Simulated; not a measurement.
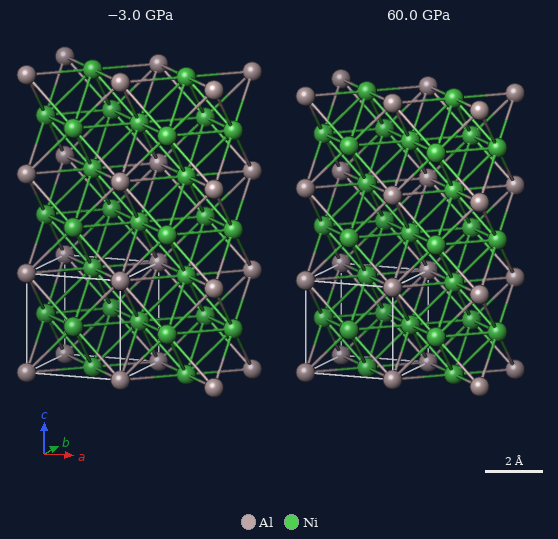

Solid AlNi₃ (set up in Pm-3m), relaxed (cell and atoms) at several target pressures. The picture shows the first and the last member. Style: ball-and-stick. Shown: the cell of the calculation, repeated 2 × 1 × 3 with one cell outlined, slightly off an axis.

Computed with an electronic-structure code: DFT PBE, scalar-relativistic, plane waves, PAW. (plane-wave cutoff 420 eV; k-point mesh 12 × 12 × 12; occupations gaussian; smearing width 0.1 eV; collinear spin; cell and atoms relaxed; force threshold 0.008 eV/Å)

| pressure (GPa) | volume (Å³/atom) | a (Å) |
| --- | --- | --- |
| −3.0 | 11.538 | 3.587 |
| 0.0 | 11.343 | 3.567 |
| 3.0 | 11.163 | 3.548 |
| 8.0 | ? | ? |
| 15.0 | 10.575 | 3.484 |
| 30.0 | 10.019 | 3.422 |
| 60.0 | 9.229 | 3.330 |

Question: Fill in the missing row.

Answer: Murnaghan's form V = V₀(1 + B′P/B₀)^(−1/B′), with V₀ = 11.343 Å³ from the row at zero pressure, fits the other rows with B₀ = 185 GPa and B′ = 4.13 (largest miss 0.004 Å³). At 8.0 GPa it gives 11.343 × (1 + 4.13 × 8.0/185)^(−1/4.13) = 10.901 Å³ per atom. The calculation gives 10.897 Å³/atom (a = 3.519 Å). The estimate is 0.004 Å³/atom too high. From the first member to the last: Al–Ni 2.536 → 2.354 Å, Ni–Ni 2.536 → 2.354 Å.

The whole series:

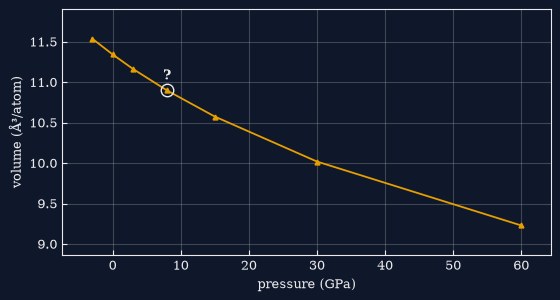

The cells carry a magnetic moment (0.8 to 0.5 μB per cell, summed over the sites, first to last member); only the order that this cell allows was tried.

Cost: 7 of the runs behind this (inputs of 4 atoms) needed 22 s to 1.7 min of wall time each (median 27 s), on one thread of AMD EPYC 9R45 (Zen 5) or Arm Neoverse V1. Among them: PBE cell relaxation, 1.7 min. Launch command: `dft run input.yaml --threads 1 --pin off --max-ram 2560MiB --backend cpu --events-out ev --progress --plain --runs-dir out`. The hosts were shared, and the program was a development build.
